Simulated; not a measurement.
# Geometry relaxation of Zr$_{9}$SeS$_{17}$ (charge +1) (part 1 of 3)

System: Zr$_{9}$SeS$_{17}$ (defect cell, 27 atoms in the cell, total charge +1).
Method: DFT PBE, scalar-relativistic, plane waves, PAW, spin-polarised.

The structure derives from a Materials Project entry. It belongs to a series of runs on one base structure; here: Se on a S site (d), charge +1, atoms relaxed at the host's cell. Figures and captions count atoms from 1; the log counts them from 0 in places.

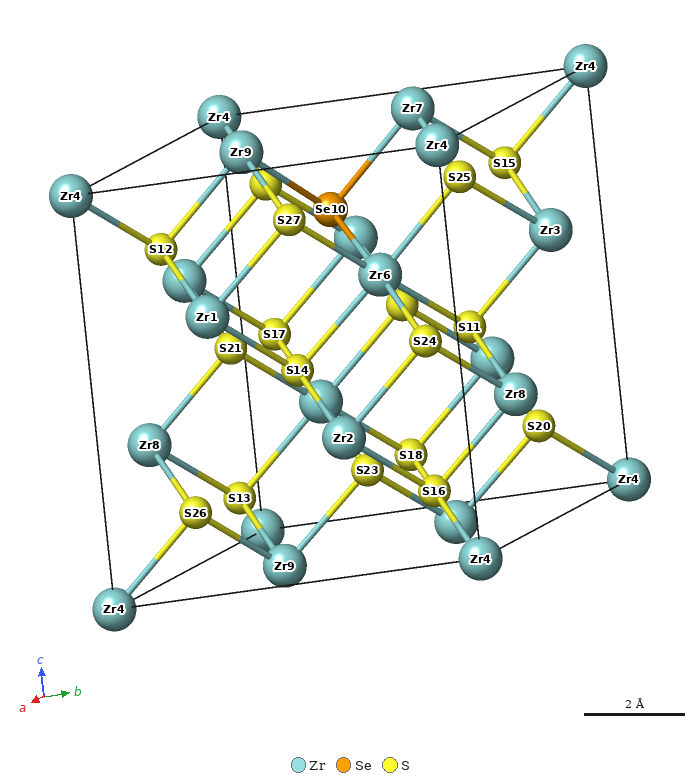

Figure 1. The structure as given in the input (ball-and-stick view of the cell of the calculation, seen slightly off an axis; atoms are numbered from 1 in the order of the input). An atom can appear more than once, as a periodic image. Near neighbours in the periodic cell (some may lie outside the picture): Zr has 6 S at 2.57 to 2.58 Å; Zr has 5 S at 2.54 to 2.60 Å and 1 Se at 2.69 to 2.73 Å; Se has 3 Zr at 2.69 to 2.73 Å; S has 3 Zr at 2.54 to 2.60 Å.

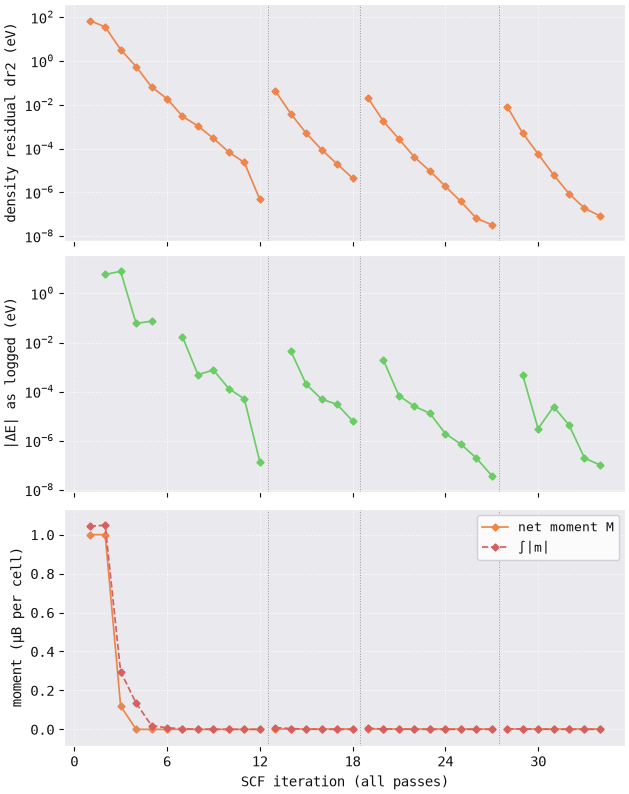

Figure 2. Convergence of the self-consistent field: density residual dr2, size of the energy change and magnetic moment against the SCF iteration. The dotted lines part the SCF passes of the relaxation: geometry steps, rejected trials and re-solves on a re-selected basis. The passes take 12, 6, 9 and 7 iterations. The net moment goes from 1.0 to 0.0 μB per cell, and ∫|m| falls to zero.

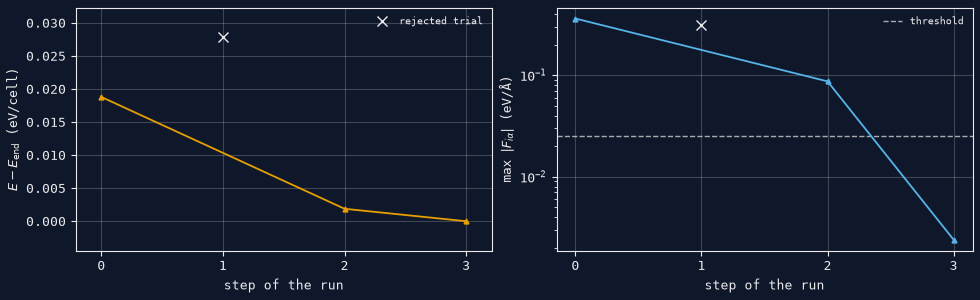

Figure 3. Progress of the relaxation, step by step (the first geometry is step 0 here and step 1 in the log).

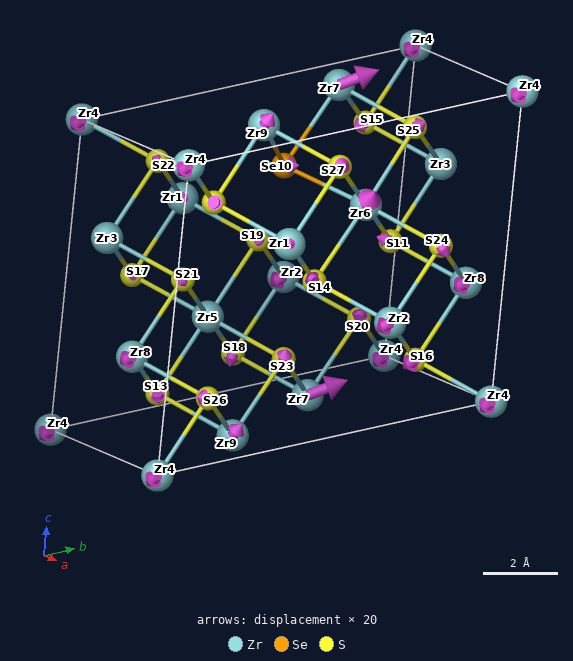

Figure 4. The starting structure with the displacements as pink arrows, magnified 20 times (ball-and-stick view of the cell of the calculation, seen slightly off an axis). Over 3 geometry steps the energy falls by 18.8 meV per cell of the calculation. Largest force component: 0.36 eV/Å at the start, 0.0024 eV/Å at the end. The line search rejected the trial step at point 1 (counted from 0) and went back. The largest move is that of Zr7, 0.059 Å. Largest moves by element: Zr 0.059 Å, S 0.026 Å, Se 0.022 Å. The cell stays as it was. Among the contacts that change: Zr7–Se10 2.692 → 2.729 Å, Zr7–S20 2.583 → 2.551 Å, Zr7–S18 2.554 → 2.584 Å, Zr6–S11 2.559 → 2.584 Å. (Atoms are counted from 1 in the order of the input.)

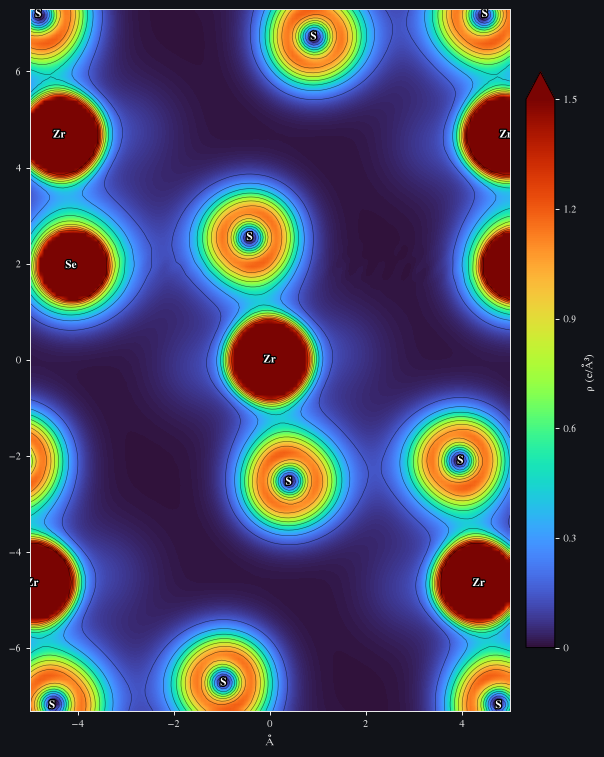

Figure 5. Valence pseudo-density on the (011̄) plane of the calculation cell. Atoms in the plane: Zr, Se and S. Zr–S (2.57 Å): the density is about 0.43 e/Å³ at the midpoint. Zr–Se (2.73 Å): ρ at the midpoint is about 0.37 e/Å³. The density dies away to nearly zero in the voids. In a PAW calculation such maps are meaningful between the atoms, not at the nuclei.

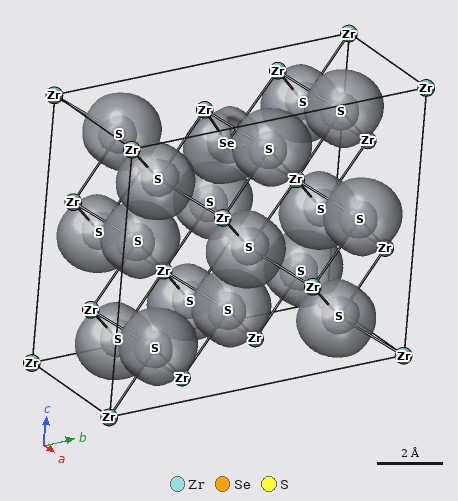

Figure 6. Isosurface of the electron localisation function at 0.75 (grey), seen slightly off an axis. Only the valence region is drawn (cores and ρ < 0.01 e/Å³ removed). Sticks mark near contacts. The outline is the calculation cell. Along the contacts the grid gives the following. Zr–S (2.55 Å): the ELF is about 0.40 at the midpoint. Zr–Se (2.73 Å): the ELF is about 0.45 at the midpoint.

The input that produced these results follows, with the program's output.

**Input file**
```yaml
crystal:
  lattice:
    - [5.5278124674, 3.1914840161, 6.7579086874]
    - [-5.5278124674, 3.1914840161, 6.7579086874]
    - [0.0, -6.3829680322, 6.7579086874]
  atoms:
    - { symbol: Zr, position: [1.0005514967, 0.3326001618, 0.6668905467] }
    - { symbol: Zr, position: [1.000594214, 0.6659049312, 0.3337333194] }
    - { symbol: Zr, position: [0.3338430362, -0.0001144563, 0.6672200675] }
    - { symbol: Zr, position: [0.0006660606, -0.0005482724, 3.56112e-05] }
    - { symbol: Zr, position: [0.3337623418, 0.3329239284, 0.3340908294] }
    - { symbol: Zr, position: [0.6676470465, 0.6688994012, 0.6636780223], spin: 0.25 }
    - { symbol: Zr, position: [0.3337308909, 0.6628247941, 0.0025519486], spin: 0.25 }
    - { symbol: Zr, position: [0.6666991402, -0.0003406263, 0.3336370661] }
    - { symbol: Zr, position: [0.6697351876, 0.3309071306, 0.0017787642], spin: 0.25 }
    - { symbol: Se, position: [0.4740192819, 0.4718854908, 0.8085145871], spin: 0.25 }
    - { symbol: S, position: [0.4841544969, 0.818195466, 0.4840048859] }
    - { symbol: S, position: [0.8186865509, 0.1499542206, 0.8176023637] }
    - { symbol: S, position: [0.4842478267, 0.1503173814, 0.1520561234] }
    - { symbol: S, position: [0.8188829753, 0.4832853857, 0.4840469433] }
    - { symbol: S, position: [0.1509335638, 0.8181536501, 0.8172768809] }
    - { symbol: S, position: [0.8181012116, 0.8171937919, 0.1513662102] }
    - { symbol: S, position: [0.1513538981, 0.1503146159, 0.4846343948] }
    - { symbol: S, position: [0.1510613774, 0.4832576461, 0.1522517392] }
    - { symbol: S, position: [0.1831911805, 0.5153462262, 0.5167154213] }
    - { symbol: S, position: [0.1827249333, 0.8488732755, 0.1829685159] }
    - { symbol: S, position: [0.5163714881, 0.1825193894, 0.5165694648] }
    - { symbol: S, position: [0.1832021412, 0.1825089664, 0.8496427817] }
    - { symbol: S, position: [0.5164800252, 0.5159866414, 0.1809331299] }
    - { symbol: S, position: [0.8497087867, 0.8487710907, 0.5159465993] }
    - { symbol: S, position: [0.5165812684, 0.8468915118, 0.8496934338] }
    - { symbol: S, position: [0.849792848, 0.1817204195, 0.1830931717] }
    - { symbol: S, position: [0.8477368415, 0.515700613, 0.8496676914] }
  host:
    lattice:
      - [3.6852083116, 0.0, 0.0]
      - [-1.8426041558, 3.1914840161, 0.0]
      - [0.0, 0.0, 6.7579086874]
    atoms:
      - { symbol: Zr, position: [0.0, 0.0, 0.0] }
      - { symbol: S, position: [0.6666666667, 0.3333333333, 0.7856836291] }
      - { symbol: S, position: [0.3333333333, 0.6666666667, 0.2143163709] }
total_charge: 1
basis:
  ecutwfc: 420
  xc_grid: 2
kpoints:
  mp_grid: { grid: [2, 2, 2], shift: [0.5, 0.5, 0.5] }
hamiltonian:
  xc: pbe
scf:
  occupations: { method: gaussian, width: 0.01 }
output:
  forces: true
  stress: false
  eigenvalues: true
  populations: true
  charged_corrections:
    defect_position: [0.48411677, 0.48411677, 0.8174501]
    epsilon: [[53.0185, 0.0, 0.0], [0.0, 53.0185, 0.0], [0.0, 0.0, 3.7275]]
  write_density: true
  write_potential: true
  elf: true
  volumetric_format: npy
magnetization:
  spin_polarized: true
relax:
  adjacent_minimum: "off"
  f_tol: 0.025
  max_steps: 45
```

Run as:
```bash
dft run input.yaml --threads 4 --pin off --max-ram 10240MiB --backend cpu --events-out ev --progress --plain --runs-dir out
```

**The program's output**
```
Engine: dft, x86_64-unknown-linux-gnu
Pseudopotentials: kind: paw
Pseudopotential: Zr, paw, valence charge 12, recommended cutoff 420 eV (normal), Zr.paw
Pseudopotential: Se, paw, valence charge 16, recommended cutoff 420 eV (normal), Se.paw
Pseudopotential: S, paw, valence charge 6, recommended cutoff 420 eV (normal), S.paw
Functional definition: PBE
  parameter kappa = 0.804
  parameter beta = 0.06672455060314922
  exchange = pbe_x(kappa = kappa, mu = beta*pi^2/3)
  correlation = pbe_c(beta = beta)
Crystal: 27 atoms, lattice volume = 715.335 Å³
Basis set: ecut = 420 eV, 14027 PW (Γ), exchange–correlation on 128×128×128 points (8 copies of the dense FFT grid, shifted against one another)
Bands: 140, of which v1, the nominal top of the filled ones, is band 113 counted from 1 (112 counted from 0)
Symmetry: 1 space group operations
Space group: P1 (ITA 1), of the structure as read, at distance tolerance 8.9e-5 Å
Magnetic group: BNS 1.1 (UNI 1), of the structure as read, at distance tolerance 8.9e-5 Å
k-points: 4 of 8 (time reversal used)
Non-local potential: Zr, projectors of the file, l = 0: 3, l = 1: 2, l = 2: 2, l = 3: 2
Non-local potential: Se, projectors of the file, l = 0: 2, l = 1: 2, l = 2: 3, l = 3: 1
Non-local potential: S, projectors of the file, l = 0: 2, l = 1: 2, l = 2: 2
PAW form: soft (Blöchl's): semilocal exchange-correlation on the pseudo side does not see the compensation charge
PAW one-centre angular grid: Zr, 590 points (default); XC on 64 Gauss nodes
PAW one-centre angular grid: Se, 590 points (default); XC on 64 Gauss nodes
PAW one-centre angular grid: S, 110 points (default); XC on 64 Gauss nodes
Initial density: superposition of atomic densities (chi_scale 0.1, normalization cell, long waves kept (reshape's long-wave potential 0.12 eV rms))
Starting moments: Σ|m| = 1 μB on 4 of 27 sites
Initial wavefunctions: pseudopotential atomic-orbital guess
Functional: x = pbe(κ = 0.804, μ = 0.2195149727645171), c = pbe(β = 0.06672455060314922)
SCF iter   1: F=—  HF=-58519.350967 eV  |F-HF|=—  |Δ(HF+E_count)|=         —  Δρ=2.59e-2 (↑2.49e-2 ↓2.59e-2)  dr2=7.08e1  dr2_m=2.09e-2  M=1.000 μB ∫|m|=1.043 μB  β_m=0.30  ethr=3.10e-3  ⟨swp⟩=6.0  Hψ=4350  notcnv=0
Mixer restart at iter 1: flushing history
preconditioner: auto → Kerker (q_TF=auto, 2.250 Å⁻¹)  [metal: Δε(μ)=0.001 eV  Ē_g=6.618 eV  σ=0.010 eV  W_gap=0.06  n_scr=136 (ndim 8)  ℏωp=16.6 eV  f_vac=0.101  D(μ)=28.14/eV (n_scr^D=214)]
spin=Collinear: Kerker preconditioning applied to the charge; magnetization (m = ρ↑ − ρ↓) channel mixes plain (no charge-response kernel on spin).
SCF iter   2: F=—  HF=-58513.437716 eV  |F-HF|=—  |Δ(HF+E_count)|=    5.91e0  Δρ=1.74e-2 (↑1.69e-2 ↓1.74e-2)  dr2=3.63e1  dr2_m=1.10e-2  M=1.000 μB ∫|m|=1.049 μB  β_m=0.59  ethr=3.10e-3  ⟨swp⟩=2.4  Hψ=1918  notcnv=0  defer=142
preconditioner: auto → Resta (q_TF=auto, 2.250 Å⁻¹)  ε∞=6.9  [insulator: Δε(μ)=0.027 eV  Ē_g=6.817 eV  σ=0.010 eV  W_gap=0.54  n_scr=136 (ndim 8)  ℏωp=16.6 eV  f_vac=0.080  D(μ)=37.34/eV (n_scr^D=360)  ε∞_Penn≈6.9]
spin=Collinear: Resta preconditioning applied to the charge; magnetization (m = ρ↑ − ρ↓) channel mixes plain (no charge-response kernel on spin).
SCF iter   3: F=—  HF=-58505.589438 eV  |F-HF|=—  |Δ(HF+E_count)|=    7.85e0  Δρ=5.39e-3 (↑4.67e-3 ↓5.39e-3)  dr2=3.35e0  dr2_m=1.15e-2  M=0.120 μB ∫|m|=0.296 μB  β_m=0.67  ethr=3.10e-3  ⟨swp⟩=3.0  Hψ=1844  notcnv=0  defer=142
SCF iter   4: F=—  HF=-58505.529559 eV  |F-HF|=—  |Δ(HF+E_count)|=   5.99e-2  Δρ=3.04e-3 (↑2.46e-3 ↓3.04e-3)  dr2=5.61e-1  dr2_m=2.49e-3  M=0.000 μB ∫|m|=0.135 μB  β_m=0.83  ethr=1.49e-3  ⟨swp⟩=2.0  Hψ=1697  notcnv=0  defer=148
SCF iter   5: F=—  HF=-58505.603222 eV  |F-HF|=—  |Δ(HF+E_count)|=   7.37e-2  Δρ=9.92e-4 (↑9.92e-4 ↓9.72e-4)  dr2=6.54e-2  dr2_m=6.59e-5  M=0.000 μB ∫|m|=0.019 μB  β_m=0.90  ethr=2.50e-4  ⟨swp⟩=2.0  Hψ=1708  notcnv=0  defer=148
SCF iter   6: F=—  HF=-58505.654923 eV  |F-HF|=—  |Δ(HF+E_count)|=         —  Δρ=6.19e-4 (↑5.45e-4 ↓6.19e-4)  dr2=1.90e-2  dr2_m=4.22e-5  M=0.000 μB ∫|m|=0.008 μB  β_m=0.90  ethr=2.91e-5  ⟨swp⟩=2.8  Hψ=2027  notcnv=0  defer=148
Mixer restart at iter 6: flushing history
SCF iter   7: F=—  HF=-58505.672046 eV  |F-HF|=—  |Δ(HF+E_count)|=   1.71e-2  Δρ=2.21e-4 (↑2.15e-4 ↓2.21e-4)  dr2=3.02e-3  dr2_m=1.61e-6  M=0.000 μB ∫|m|=0.003 μB  β_m=0.87  ethr=8.44e-6  ⟨swp⟩=3.0  Hψ=2030  notcnv=0  defer=148
SCF iter   8: F=—  HF=-58505.672540 eV  |F-HF|=—  |Δ(HF+E_count)|=   4.93e-4  Δρ=1.14e-4 (↑1.12e-4 ↓1.14e-4)  dr2=1.07e-3  dr2_m=2.17e-7  M=0.000 μB ∫|m|=0.001 μB  β_m=0.86  ethr=1.34e-6  ⟨swp⟩=2.0  Hψ=1970  notcnv=0  defer=148
SCF iter   9: F=—  HF=-58505.673296 eV  |F-HF|=—  |Δ(HF+E_count)|=   7.56e-4  Δρ=5.77e-5 (↑5.77e-5 ↓5.74e-5)  dr2=2.95e-4  dr2_m=2.75e-9  M=0.000 μB ∫|m|=0.000 μB  β_m=0.93  ethr=4.75e-7  ⟨swp⟩=2.0  Hψ=1966  notcnv=0  defer=148
SCF iter  10: F=—  HF=-58505.673429 eV  |F-HF|=—  |Δ(HF+E_count)|=   1.32e-4  Δρ=3.08e-5 (↑3.08e-5 ↓3.08e-5)  dr2=6.88e-5  dr2_m=2.69e-10  M=0.000 μB ∫|m|=0.000 μB  β_m=0.97  ethr=1.31e-7  ⟨swp⟩=2.0  Hψ=1948  notcnv=0  defer=148
SCF iter  11: F=—  HF=-58505.673479 eV  |F-HF|=—  |Δ(HF+E_count)|=   5.06e-5  Δρ=1.80e-5 (↑1.80e-5 ↓1.80e-5)  dr2=2.32e-5  dr2_m=5.76e-11  M=0.000 μB ∫|m|=0.000 μB  β_m=0.92  ethr=3.06e-8  ⟨swp⟩=2.0  Hψ=1948  notcnv=0  defer=148
SCF iter  12: F=-58505.673479 eV  HF=-58505.673479 eV  |F-HF|=3.16e-7  |Δ(HF+E_count)|=   1.43e-7  Δρ=2.51e-6 (↑2.51e-6 ↓2.22e-6)  dr2=4.78e-7  dr2_m=6.35e-10  M=0.000 μB ∫|m|=0.000 μB  ethr=6.94e-9  ⟨swp⟩=18.2  Hψ=10995  notcnv=0
WARN: the starting moments were not kept: the SCF closed with an absolute magnetisation of 6.9e-5 μB, where they sum to 1 μB in size (4 sites). That is at most 0.1 of that sum. Measured as dr2_m measures the in/out step, that magnetisation stands 6.5e-11 eV from none, at or under the dr2_threshold of 1.6e-5 eV: it is no larger than a step whose dr2_m would equal this threshold. The system may hold no moment; this SCF shows only that its start led to no more than that. To try another start: raise the starting moments (crystal.atoms[].spin, magnetization.per_species, magnetization.initial_magnetization, or on a non-collinear deck that types none of these the spinor_matrix: blocks that start its atoms; where the total moment is fixed, keep their sum and leave initial_magnetization as it is; typed ones take the place of any that the run laid by itself, positive ones on a crystal's lanthanoids without a Hubbard term where scf.initial_density.shell_occupations: [] is typed) or, if the notice of its spin-set hold's release reads "site moments contracting" or "site moments show no strong build", lengthen the hold (scf.mixing.spin_hold: { on: { confirm: 4 } }). Each may lead to a state that holds a moment. A second SCF, from the converged charge density, with the starting moments and any scf.initial_density.shell_occupations laid on it anew, would have followed, and was not run: the deck does not ask for one (magnetization.retry_lost_moments is false, the default). To let it run, set magnetization.retry_lost_moments: true and run the deck again, where that key's refused combinations let it; where memory then withholds it, that run's warning says so.
SCF 1 converged in 12 iterations: F = -58505.673479 eV  dr2 = 4.78e-7
  greatest PAW one-centre occupation: 1.000 electrons in one spin orbital (limit 2), on the Se atom at site 9 (counted from 0), in its partial waves of l = 2
```

The PBE relaxation behind this (27 atoms in its input) took 2.4 min (wall time) on 4 threads of virtual AMD Turin (Zen 5), with a peak memory of 2.3 GiB. The machine was shared, and the program was a development build.
